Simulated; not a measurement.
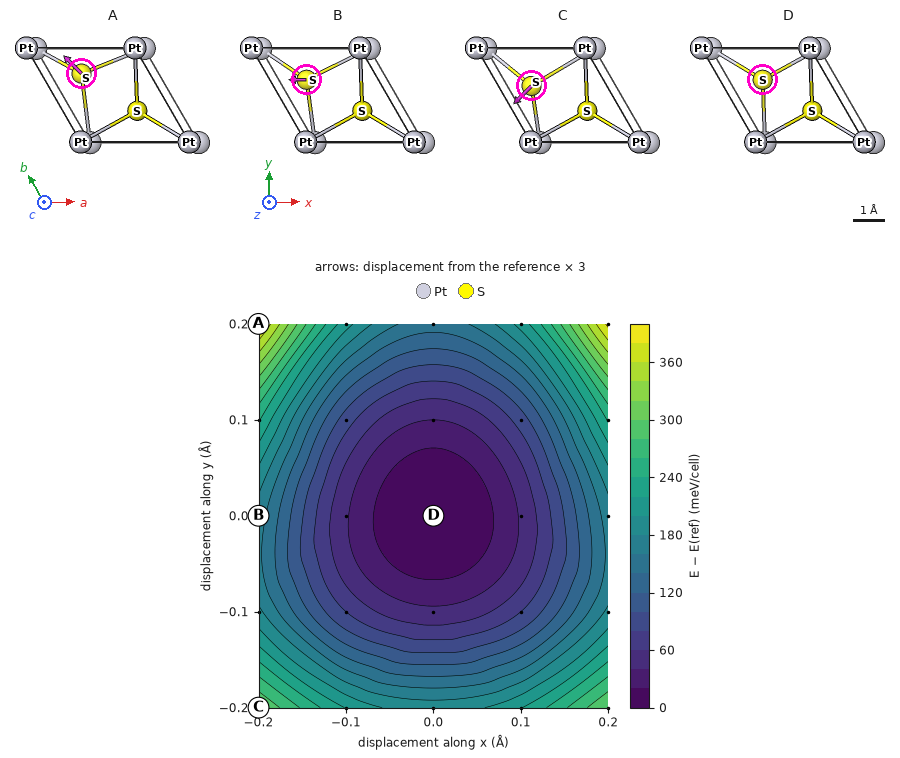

A crystal of PtS₂ (P-3m1): an S atom (one in each cell of 3 atoms) is moved over the plane of the Cartesian directions x and y, all else fixed. The map is interpolated between the computed points (dots). The lettered frames are marked on it. Style: ball-and-stick. Shown: the cell of the calculation, nearly along the normal of the scanned plane. The ringed atoms are those of the scanned coordinates. Purple arrows: displacements from the reference.

Level of theory: DFT PBEsol, scalar-relativistic, plane waves, PAW. Settings: plane-wave cutoff 420 eV; k-point mesh 12 × 12 × 8; occupations gaussian; smearing width 0.05 eV; no spin polarisation. Energies (free energies at the smearing named) are counted from the cell as listed in its source, which wasn't relaxed.

**Where is the lowest point of the map, and what else does it tell?**

In pairs of (displacement along x (Å); displacement along y (Å)): the lowest computed point lies at (0.00, 0.00) (0 meV/cell), the highest at (−0.20, 0.20), (0.20, 0.20) (386 meV/cell).  Over the ranges scanned the energy rises by about as much along both axes. The frames lie at A (−0.20, 0.20): 386 meV/cell, B (−0.20, 0.00): 171 meV/cell, C (−0.20, −0.20): 301 meV/cell, D (0.00, 0.00): 0 meV/cell.

The computed points:

Rows: displacement along x (Å); columns: displacement along y (Å); values in meV/cell.

```tsv
	−0.20	−0.10	0.00	0.10	0.20
−0.20	301	185	171	243	386
−0.10	219	80	43	90	208
0.00	192	45	0	40	150
0.10	219	80	43	90	208
0.20	301	185	171	243	386
```

Limits of the set-up: without a dispersion correction the spacing of layers or molecules that only dispersion holds together is unreliable.

Timing: 15 of the runs behind this (PBEsol single point; inputs of 3 atoms) took 9.3 to 67 s of wall time each (median 59 s), on one thread of Arm Neoverse V1. Launch command: `dft run input.yaml --threads 1 --pin off --max-ram 2560MiB --backend cpu --events-out ev --progress --plain --runs-dir out`. The hosts were shared, and the program was a development build.
